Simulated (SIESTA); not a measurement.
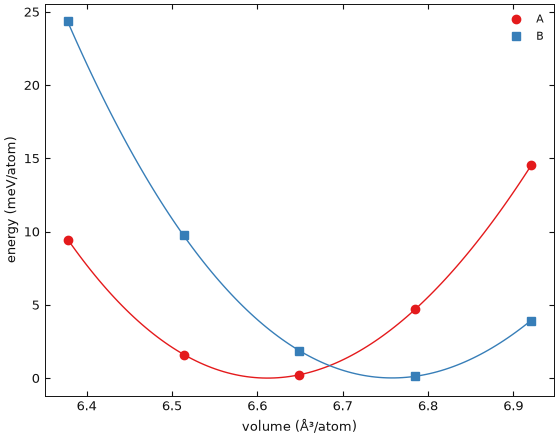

The figure compares two calculations of the energy against volume, each curve from its own zero. The first is for BN, space group Pnma (No. 62).

The cell holds 8 atoms.

How it was computed, with SIESTA 5.4.2: DFT in numerical atomic orbitals with pseudopotentials, no spin polarisation; energies at scaled volumes of the given cell, shape and fractions fixed, counted from the fit's minimum, third-order Birch-Murnaghan fit. Level: PBEsol.

k mesh 4×8×4; occupations Fermi–Dirac; smearing width 0.05 eV; potentials PseudoDojo 0.4 standard, converted to PSML, two zetas on semicore shells; program settings basis DZP, mesh cutoff 800 Ry.

In the second, the level changes from PBEsol to LDA.

Which of A and B is the second calculation, and what did the change do?

A. The equilibrium volume falls from 6.76 to 6.61 Å³/atom (−2.2 %) and the bulk modulus rises from 333 to 346 GPa (+3.9 %).

For both, limits of the calculation: mulliken charges of long orbitals; the atomic fractions, and in a volume scan the shape, are frozen while scaling, which makes layered, chain and framework solids too stiff.

V0 and the bulk modulus come from third-order Birch–Murnaghan fits.

Wall time of the runs with 8 atoms in the input: PBEsol single point (5 runs), 7.5 to 8.7 min each; LDA single point (5 runs), 7.6 to 9.2 min each; PBEsol equation of state, 40 min; LDA equation of state, 41 min. They ran on one thread of Intel Xeon Platinum 8175M (Skylake/Cascade Lake). Each time covers all that its run computed. The hosts were shared with other jobs, which can slow a run.
